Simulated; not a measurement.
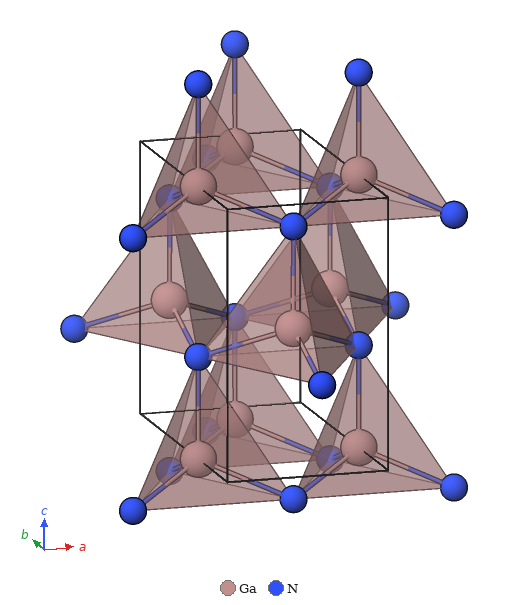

Drawn in the polyhedral manner and seen slightly off an axis. The outline marks the conventional unit cell. Some neighbours outside the box are added.

GaN, space group Cmc2_1 (No. 36), a = 3.098 Å, b = 5.513 Å, c = 5.184 Å, α = 90.00°, β = 90.00°, γ = 90.00°. The structure was taken from a structure based on an entry of the Crystallography Open Database. The cell was then strained or its atoms displaced on purpose. A calculation with the program used it as input.

This one geometry was computed with an electronic-structure code (DFT, plane waves, PAW) at three levels of theory: r2SCAN, PBE and HSE06. It was relaxed with r2SCAN and then strained.

Which level gives the highest pressure at this volume, and what does that say about its equilibrium volume?

Highest: PBE (11.9 GPa), which points to the largest equilibrium volume. Lowest, with the smallest volume: r2SCAN (5.6 GPa) and HSE06 (5.6 GPa). Levels within 0.5 GPa of each other can't be told apart.

How does the band gap change with the level of theory?

PBE: a gap of 1.97 eV, direct; r2SCAN: a gap of 2.39 eV, direct; HSE06: a gap of 3.26 eV, direct.

Collect the results in a table.

| level | cutoff (eV) | k-mesh of the run's cell | gap (eV) | pressure (GPa) |
| --- | --- | --- | --- | --- |
| r2SCAN | 500 | 12×12×6 | 2.39 | 5.6 |
| PBE | 420 | 12×12×6 | 1.97 | 11.9 |
| HSE06 | 420 | 6×6×4 | 3.26 | 5.6 |

Gaps are taken on the k-mesh, the band path or extra points of each run.

Wall times with 4 atoms in the input: PBE single point, 4.6 s; r2SCAN single point, 11 s; HSE06 single point, 41 s. They ran on 4 threads of Arm Neoverse V2. Launch command: `dft run input.yaml --threads 4 --pin off --max-ram 5529MiB --backend cpu --events-out ev --progress --plain --runs-dir out`. This isn't a like-for-like benchmark. The hosts were shared, so the times are rough. The program was a development build.
